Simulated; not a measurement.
# Nudged elastic band, with input and output: Ti₁₆Ru (part 2 of 2)

The same run, continued: Ti₁₆Ru (defect cell, 17 atoms in the cell); DFT PBE, scalar-relativistic, plane waves, PAW, no spin polarisation; cutoff 420 eV, 4×4×4 k-mesh, Gaussian smearing of 0.1 eV. The structure derives from a Materials Project entry. It belongs to a series of runs on one base structure; here: climbing-image band for the jump of Ru by 3.58 A.

Geometry of the input (Å; fractional positions):
```
-2.2898  3.9660  -5.6643
4.5795  0.0000  -5.6643
-2.2898  -3.9660  -5.6643
Ru 0.1445  0.1445  0.1445
Ti -0.0040  -0.0040  -0.0040
Ti 0.8340  0.8340  0.8340
Ti 0.6669  0.6669  0.6669
Ti 0.5029  0.5029  0.5029
Ti 0.0845  0.7609  0.4160
Ti 0.9153  0.5838  0.2507
Ti 0.7609  0.4160  0.0845
Ti 0.5838  0.2507  0.9153
Ti 0.4160  0.0845  0.7609
Ti 0.2507  0.9153  0.5838
Ti 0.7609  0.0845  0.4160
Ti 0.5838  0.9153  0.2507
Ti 0.4160  0.7609  0.0845
Ti 0.2507  0.5838  0.9153
Ti 0.0845  0.4160  0.7609
Ti 0.9153  0.2507  0.5838
```

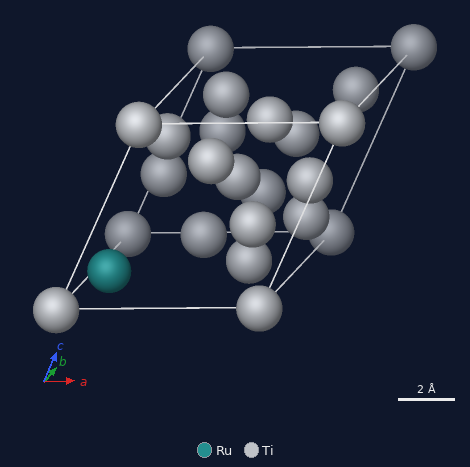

Figure 1. The starting structure (spheres-only view of the cell of the calculation, seen at an oblique angle).

Output, continued:
```
  k-point 1: bands = ["-59.6428", "-44.0293", "-44.0221", "-43.9575", "-43.9287", "-43.8866", "-43.8524", "-43.8391", "-43.8063", "-43.7944", "-43.7938", "-43.7584", "-43.7582", "-43.7404", "-43.7127", "-43.6984", "-43.6493", "-29.6633", "-29.6633", "-29.6488", "-20.5107", "-20.4916", "-20.4606", "-20.4354", "-20.4088", "-20.4087", "-20.3977", "-20.3921", "-20.3705", "-20.3443", "-20.3374", "-20.3193", "-20.3156", "-20.2758", "-20.2716", "-20.2594", "-20.2491", "-20.2350", "-20.2126", "-20.1937", "-20.1782", "-20.1585", "-20.1380", "-20.1335", "-20.1027", "-20.1010", "-20.0878", "-20.0711", "-20.0525", "-20.0381", "-20.0182", "-20.0154", "-19.9856", "-19.9755", "-19.9360", "-19.9186", "-19.9048", "-19.8928", "-19.8566", "-19.8539", "-19.8311", "-19.8012", "-19.7942", "-19.7566", "-19.7521", "-19.7259", "-19.7179", "-19.6592", "7.3386", "8.8196", "9.5934", "9.7572", "9.7840", "9.9779", "10.0253", "10.1806", "10.3092", "10.4041", "10.4281", "10.5439", "10.6701", "10.8268", "10.9467", "11.0424", "11.2049", "11.3240", "11.3374", "11.4140", "11.4412", "11.6193", "11.6338", "11.7948", "11.8838", "11.8987", "11.9951", "12.0349", "12.1446", "12.2982", "12.3005", "12.3611", "12.4849", "12.5324", "12.6269", "12.6577", "12.8012", "12.8890", "12.8935", "13.0315", "13.1310", "13.1677", "13.2045", "13.2671", "13.2791", "13.3911", "13.4296", "13.5375", "13.7168", "13.7530", "13.8243", "13.8986", "13.9148", "14.0128", "14.0981", "14.1226", "14.1446"]
  k-point 2: bands = ["-59.6428", "-44.0265", "-44.0237", "-43.9565", "-43.9281", "-43.8768", "-43.8717", "-43.8480", "-43.7902", "-43.7875", "-43.7836", "-43.7659", "-43.7647", "-43.7593", "-43.7039", "-43.6743", "-43.6670", "-29.6635", "-29.6633", "-29.6488", "-20.4977", "-20.4925", "-20.4636", "-20.4307", "-20.4282", "-20.4213", "-20.4104", "-20.4040", "-20.3852", "-20.3455", "-20.3393", "-20.3184", "-20.3041", "-20.2745", "-20.2611", "-20.2462", "-20.2398", "-20.2068", "-20.1915", "-20.1782", "-20.1779", "-20.1651", "-20.1577", "-20.1410", "-20.1201", "-20.1195", "-20.0931", "-20.0767", "-20.0738", "-20.0437", "-19.9890", "-19.9746", "-19.9698", "-19.9565", "-19.9267", "-19.9107", "-19.9031", "-19.8849", "-19.8777", "-19.8364", "-19.8259", "-19.8060", "-19.7932", "-19.7931", "-19.7705", "-19.7361", "-19.7124", "-19.6730", "7.7919", "8.2074", "9.6190", "9.7349", "9.8157", "9.9173", "10.0560", "10.2615", "10.2931", "10.3281", "10.5882", "10.7271", "10.7367", "10.8334", "10.8503", "10.9659", "11.1479", "11.2133", "11.3494", "11.4367", "11.5583", "11.5672", "11.6745", "11.7600", "11.8051", "11.8548", "11.9538", "12.1147", "12.2152", "12.2587", "12.2600", "12.3790", "12.4569", "12.4692", "12.5112", "12.6455", "12.6806", "12.7688", "12.8985", "12.9891", "13.0024", "13.2138", "13.2904", "13.3302", "13.4503", "13.4839", "13.5017", "13.5692", "13.6174", "13.7268", "13.8000", "13.8760", "13.9292", "13.9921", "14.0545", "14.1126", "14.1645"]
  k-point 31: bands = ["-59.6428", "-44.0265", "-44.0237", "-43.9565", "-43.9281", "-43.8768", "-43.8717", "-43.8480", "-43.7902", "-43.7875", "-43.7836", "-43.7659", "-43.7647", "-43.7593", "-43.7039", "-43.6743", "-43.6670", "-29.6635", "-29.6633", "-29.6488", "-20.4977", "-20.4925", "-20.4636", "-20.4307", "-20.4282", "-20.4213", "-20.4104", "-20.4040", "-20.3852", "-20.3455", "-20.3393", "-20.3184", "-20.3041", "-20.2745", "-20.2611", "-20.2462", "-20.2398", "-20.2068", "-20.1915", "-20.1782", "-20.1779", "-20.1651", "-20.1577", "-20.1410", "-20.1201", "-20.1195", "-20.0931", "-20.0767", "-20.0738", "-20.0437", "-19.9890", "-19.9746", "-19.9698", "-19.9565", "-19.9267", "-19.9107", "-19.9031", "-19.8849", "-19.8777", "-19.8364", "-19.8259", "-19.8060", "-19.7932", "-19.7931", "-19.7705", "-19.7361", "-19.7124", "-19.6730", "7.7919", "8.2074", "9.6190", "9.7349", "9.8157", "9.9173", "10.0560", "10.2615", "10.2931", "10.3281", "10.5882", "10.7271", "10.7367", "10.8334", "10.8503", "10.9659", "11.1479", "11.2133", "11.3494", "11.4367", "11.5583", "11.5672", "11.6745", "11.7600", "11.8051", "11.8548", "11.9538", "12.1147", "12.2152", "12.2587", "12.2600", "12.3790", "12.4569", "12.4692", "12.5112", "12.6455", "12.6806", "12.7688", "12.8985", "12.9891", "13.0024", "13.2138", "13.2904", "13.3302", "13.4503", "13.4839", "13.5017", "13.5692", "13.6174", "13.7268", "13.8000", "13.8760", "13.9292", "13.9921", "14.0545", "14.1126", "14.1645"]
this run last wrote the band of iteration 4 to [file]
--- NEB band (7 images, 4 band iterations, 169 SCF iterations) ---
  forward barrier  = 1.452712 eV
  backward barrier = 1.452712 eV
  lagrangian_above_aufbau_ev (what the smearing adds, to first order; not taken off the barriers): saddle image -0.080024 eV, end points -0.043728 and -0.043728 eV
  climbing image's point = of an order that was not read
  energies are F+E_penalty+E_count in eV, relative to image 0
  image     s (Å)  Δ vs image 0  max|band force component| (eV/Å)
      0    0.0000      0.000000                                 —
      1    0.6003      0.113943                          2.023e-2
      2    1.2006      0.747489                          1.605e-2
  *   3    1.8009      1.452712                          1.064e-2
      4    2.4012      0.747483                          1.605e-2
      5    3.0015      0.113939                          2.023e-2
      6    3.6018     -0.000000                                 —
  climbing-image geometry (image 3):
  cell:  # Å, volume = 308.6346 Å³
    - [-2.2897681512, 3.9659947755, -5.6643452928]
    - [4.5795363024, 0.0, -5.6643452928]
    - [-2.2897681512, -3.9659947755, -5.6643452928]
  atoms:
    - { symbol: Ru, position: [0.24999998767204923, 0.24999998916634622, 0.24999998945489124] }
    - { symbol: Ti, position: [0.00215657465078011, 0.0021565615948824102, 0.002156569629293322] }
    - { symbol: Ti, position: [0.834246325391392, 0.834246323711636, 0.8342463445926362] }
    - { symbol: Ti, position: [0.6657536402372726, 0.6657536580577406, 0.6657536462826926] }
    - { symbol: Ti, position: [0.49784341799604226, 0.4978434234965181, 0.4978434092973827] }
    - { symbol: Ti, position: [0.0803465240036057, 0.7500000205824744, 0.41965345413740107] }
    - { symbol: Ti, position: [0.9148302974774021, 0.5851696990785524, 0.2500000061341404] }
    - { symbol: Ti, position: [0.7500000439623113, 0.4196534524283044, 0.08034650922173536] }
    - { symbol: Ti, position: [0.5851697113324641, 0.25000001042809983, 0.9148302974190416] }
    - { symbol: Ti, position: [0.4196534471562937, 0.08034652152977084, 0.7500000524441875] }
    - { symbol: Ti, position: [0.2499999964937068, 0.91483031249879, 0.5851697074614981] }
    - { symbol: Ti, position: [0.7500000594562941, 0.08034651519487418, 0.4196534450590783] }
    - { symbol: Ti, position: [0.5851697037621523, 0.914830314637789, 0.24999999367296022] }
    - { symbol: Ti, position: [0.41965345707207125, 0.750000028203804, 0.08034651964608769] }
    - { symbol: Ti, position: [0.25000000415226814, 0.5851697003424376, 0.9148303011862813] }
    - { symbol: Ti, position: [0.08034651266638076, 0.41965345421431577, 0.7500000397091053] }
    - { symbol: Ti, position: [0.9148302966175147, 0.2500000149336653, 0.5851697147515877] }
```

The last band as extended XYZ (Å, eV, eV/Å):
```
17
Lattice="-2.2898 3.9660 -5.6643 4.5795 0.0000 -5.6643 -2.2898 -3.9660 -5.6643" Properties=species:S:1:pos:R:3:forces:R:3 image=0 energy=-45870.55652
Ru    0.0000    0.0000   -2.4558    0.0000   0.0000   0.0005
Ti    0.0000    0.0000    0.0681    0.0000   0.0000  -0.0032
Ti    0.0000    0.0000  -14.1723    0.0000   0.0000  -0.0009
Ti    0.0000    0.0000  -11.3332    0.0000   0.0000   0.0009
Ti    0.0000    0.0000   -8.5462    0.0000   0.0000  -0.0013
Ti    2.3384   -1.3150   -7.1448   -0.0014  -0.0018   0.0005
Ti    0.0036    2.6361   -9.9114   -0.0009  -0.0001   0.0001
Ti   -0.0304    2.6826   -7.1448    0.0023  -0.0003   0.0005
Ti   -2.2847   -1.3150   -9.9114    0.0005  -0.0007   0.0001
Ti   -2.3080   -1.3676   -7.1448   -0.0009   0.0021   0.0005
Ti    2.2812   -1.3212   -9.9114    0.0003   0.0008   0.0001
Ti   -2.3080    1.3676   -7.1448   -0.0009  -0.0021   0.0005
Ti    2.2812    1.3212   -9.9114    0.0003  -0.0008   0.0001
Ti    2.3384    1.3150   -7.1448   -0.0014   0.0018   0.0005
Ti    0.0036   -2.6361   -9.9114   -0.0009   0.0001   0.0001
Ti   -0.0304   -2.6826   -7.1448    0.0023   0.0003   0.0005
Ti   -2.2847    1.3150   -9.9114    0.0005   0.0007   0.0001
17
Lattice="-2.2898 3.9660 -5.6643 4.5795 0.0000 -5.6643 -2.2898 -3.9660 -5.6643" Properties=species:S:1:pos:R:3:forces:R:3 image=1 energy=-45870.44257
Ru    0.0000    0.0000   -3.0508    0.0000   0.0000   0.4845
Ti    0.0000    0.0000   -0.0034    0.0000   0.0000   0.0111
Ti    0.0000    0.0000  -14.1837    0.0000   0.0000  -0.0093
Ti    0.0000    0.0000  -11.3211    0.0000   0.0000  -0.0174
Ti    0.0000    0.0000   -8.5100    0.0000   0.0000  -0.0419
Ti    2.3359   -1.3247   -7.1334    0.0203   0.0103  -0.0570
Ti   -0.0290    2.6606   -9.8965   -0.0222   0.0131  -0.0142
Ti   -0.0207    2.6853   -7.1334   -0.0190   0.0125  -0.0570
Ti   -2.2897   -1.3554   -9.8965   -0.0003  -0.0258  -0.0142
Ti   -2.3152   -1.3606   -7.1334   -0.0013  -0.0227  -0.0570
Ti    2.3187   -1.3052   -9.8965    0.0225   0.0127  -0.0142
Ti   -2.3152    1.3606   -7.1334   -0.0013   0.0227  -0.0570
Ti    2.3187    1.3052   -9.8965    0.0225  -0.0127  -0.0142
Ti    2.3359    1.3247   -7.1334    0.0203  -0.0103  -0.0570
Ti   -0.0290   -2.6606   -9.8965   -0.0222  -0.0131  -0.0142
Ti   -0.0207   -2.6853   -7.1334   -0.0190  -0.0125  -0.0570
Ti   -2.2897    1.3554   -9.8965   -0.0003   0.0258  -0.0142
17
Lattice="-2.2898 3.9660 -5.6643 4.5795 0.0000 -5.6643 -2.2898 -3.9660 -5.6643" Properties=species:S:1:pos:R:3:forces:R:3 image=2 energy=-45869.80903
Ru    0.0000    0.0000   -3.6443    0.0000   0.0000   1.4396
Ti    0.0000    0.0000   -0.0485    0.0000   0.0000  -0.1003
Ti    0.0000    0.0000  -14.1769    0.0000   0.0000  -0.0657
Ti    0.0000    0.0000  -11.3139    0.0000   0.0000  -0.0717
Ti    0.0000    0.0000   -8.4664    0.0000   0.0000  -0.0792
Ti    2.3120   -1.3437   -7.1004    0.0642  -0.0085  -0.1210
Ti   -0.0071    2.6480   -9.9113   -0.0460   0.0291  -0.0661
Ti    0.0076    2.6741   -7.1004   -0.0247   0.0599  -0.1210
Ti   -2.2897   -1.3301   -9.9113   -0.0023  -0.0544  -0.0661
Ti   -2.3196   -1.3304   -7.1004   -0.0395  -0.0514  -0.1210
Ti    2.2968   -1.3178   -9.9113    0.0482   0.0252  -0.0661
Ti   -2.3196    1.3304   -7.1004   -0.0395   0.0514  -0.1210
Ti    2.2968    1.3178   -9.9113    0.0482  -0.0252  -0.0661
Ti    2.3120    1.3437   -7.1004    0.0642   0.0085  -0.1210
Ti   -0.0071   -2.6480   -9.9113   -0.0460  -0.0291  -0.0661
Ti    0.0076   -2.6741   -7.1004   -0.0247  -0.0599  -0.1210
Ti   -2.2897    1.3301   -9.9113   -0.0023   0.0544  -0.0661
17
Lattice="-2.2898 3.9660 -5.6643 4.5795 0.0000 -5.6643 -2.2898 -3.9660 -5.6643" Properties=species:S:1:pos:R:3:forces:R:3 image=3 energy=-45869.10380
Ru    0.0000    0.0000   -4.2483    0.0000   0.0000   0.0000
Ti    0.0000    0.0000   -0.0366    0.0000   0.0000  -0.0027
Ti    0.0000    0.0000  -14.1764    0.0000   0.0000   0.0032
Ti    0.0000    0.0000  -11.3132    0.0000   0.0000  -0.0032
Ti    0.0000    0.0000   -8.4599    0.0000   0.0000   0.0027
Ti    2.2898   -1.3457   -7.0804    0.0000  -0.0106   0.0000
Ti    0.0126    2.6367   -9.9126   -0.0002   0.0001   0.0000
Ti    0.0205    2.6558   -7.0804    0.0092   0.0053   0.0000
Ti   -2.2898   -1.3074   -9.9126    0.0000  -0.0003   0.0000
Ti   -2.3103   -1.3102   -7.0804   -0.0092   0.0053   0.0000
Ti    2.2772   -1.3293   -9.9126    0.0002   0.0001   0.0000
Ti   -2.3103    1.3102   -7.0804   -0.0092  -0.0053   0.0000
Ti    2.2772    1.3293   -9.9126    0.0002  -0.0001   0.0000
Ti    2.2898    1.3457   -7.0804    0.0000   0.0106   0.0000
Ti    0.0126   -2.6367   -9.9126   -0.0002  -0.0001   0.0000
Ti    0.0205   -2.6558   -7.0804    0.0092  -0.0053   0.0000
Ti   -2.2898    1.3074   -9.9126    0.0000   0.0003   0.0000
17
Lattice="-2.2898 3.9660 -5.6643 4.5795 0.0000 -5.6643 -2.2898 -3.9660 -5.6643" Properties=species:S:1:pos:R:3:forces:R:3 image=4 energy=-45869.80903
Ru    0.0000    0.0000   -4.8522    0.0000   0.0000  -1.4396
Ti    0.0000    0.0000   -0.0301    0.0000   0.0000   0.0792
Ti    0.0000    0.0000  -14.1756    0.0000   0.0000   0.0717
Ti    0.0000    0.0000  -11.3127    0.0000   0.0000   0.0657
Ti    0.0000    0.0000   -8.4481    0.0000   0.0000   0.1003
Ti    2.2675   -1.3437   -7.0604   -0.0642  -0.0085   0.1210
Ti   -0.0070    2.6482   -9.9139   -0.0482   0.0252   0.0661
Ti    0.0299    2.6356   -7.0604    0.0395  -0.0514   0.1210
Ti   -2.2899   -1.3301   -9.9139    0.0023  -0.0544   0.0661
Ti   -2.2974   -1.2919   -7.0604    0.0247   0.0599   0.1210
Ti    2.2969   -1.3180   -9.9139    0.0459   0.0291   0.0661
Ti   -2.2974    1.2919   -7.0604    0.0247  -0.0599   0.1210
Ti    2.2969    1.3180   -9.9139    0.0460  -0.0291   0.0661
Ti    2.2675    1.3437   -7.0604   -0.0642   0.0085   0.1210
Ti   -0.0070   -2.6482   -9.9139   -0.0482  -0.0252   0.0661
Ti    0.0299   -2.6356   -7.0604    0.0395   0.0514   0.1210
Ti   -2.2899    1.3301   -9.9139    0.0023   0.0544   0.0661
17
Lattice="-2.2898 3.9660 -5.6643 4.5795 0.0000 -5.6643 -2.2898 -3.9660 -5.6643" Properties=species:S:1:pos:R:3:forces:R:3 image=5 energy=-45870.44258
Ru    0.0000    0.0000   -5.4457    0.0000   0.0000  -0.4845
Ti    0.0000    0.0000    0.0135    0.0000   0.0000   0.0419
Ti    0.0000    0.0000  -14.1685    0.0000   0.0000   0.0174
Ti    0.0000    0.0000  -11.3059    0.0000   0.0000   0.0093
Ti    0.0000    0.0000   -8.4931    0.0000   0.0000  -0.0111
Ti    2.2436   -1.3247   -7.0275   -0.0203   0.0103   0.0570
Ti   -0.0289    2.6608   -9.9287   -0.0225   0.0127   0.0142
Ti    0.0254    2.6054   -7.0275    0.0013  -0.0227   0.0570
Ti   -2.2899   -1.3554   -9.9287    0.0003  -0.0258   0.0142
Ti   -2.2691   -1.2807   -7.0275    0.0190   0.0125   0.0570
Ti    2.3188   -1.3054   -9.9287    0.0222   0.0131   0.0142
Ti   -2.2691    1.2807   -7.0275    0.0190  -0.0125   0.0570
Ti    2.3188    1.3054   -9.9287    0.0222  -0.0131   0.0142
Ti    2.2436    1.3247   -7.0275   -0.0203  -0.0103   0.0570
Ti   -0.0289   -2.6608   -9.9287   -0.0225  -0.0127   0.0142
Ti    0.0254   -2.6054   -7.0275    0.0013   0.0227   0.0570
Ti   -2.2899    1.3554   -9.9287    0.0003   0.0258   0.0142
17
Lattice="-2.2898 3.9660 -5.6643 4.5795 0.0000 -5.6643 -2.2898 -3.9660 -5.6643" Properties=species:S:1:pos:R:3:forces:R:3 image=6 energy=-45870.55652
Ru    0.0000    0.0000   -6.0407    0.0000   0.0000  -0.0004
Ti    0.0000    0.0000    0.0497    0.0000   0.0000   0.0013
Ti    0.0000    0.0000  -14.1564    0.0000   0.0000  -0.0009
Ti    0.0000    0.0000  -11.3173    0.0000   0.0000   0.0009
Ti    0.0000    0.0000   -8.5646    0.0000   0.0000   0.0032
Ti    2.2411   -1.3150   -7.0160    0.0014  -0.0018  -0.0005
Ti    0.0086    2.6448   -9.9139   -0.0003   0.0008  -0.0001
Ti    0.0182    2.5984   -7.0160    0.0009   0.0021  -0.0005
Ti   -2.2948   -1.3150   -9.9139   -0.0005  -0.0007  -0.0001
Ti   -2.2594   -1.2834   -7.0160   -0.0023  -0.0003  -0.0005
Ti    2.2862   -1.3299   -9.9139    0.0009  -0.0001  -0.0001
Ti   -2.2594    1.2834   -7.0160   -0.0023   0.0003  -0.0005
Ti    2.2862    1.3299   -9.9139    0.0009   0.0001  -0.0001
Ti    2.2411    1.3150   -7.0160    0.0014   0.0018  -0.0005
Ti    0.0086   -2.6448   -9.9139   -0.0003  -0.0008  -0.0001
Ti    0.0182   -2.5984   -7.0160    0.0009  -0.0021  -0.0005
Ti   -2.2948    1.3150   -9.9139   -0.0005   0.0007  -0.0001
```

Key numbers:

```csv
quantity,value
outcome,converged
"highest image above the start",1.453 eV
"highest image above the end",1.453 eV
electrons treated,208
wall time,25 min (CPU time 68 min)
peak memory,4.9 GiB
```

The order of the saddle point was not checked.

Hardware: 4 threads of Arm Neoverse V1. The host was shared, and the program was a development build.
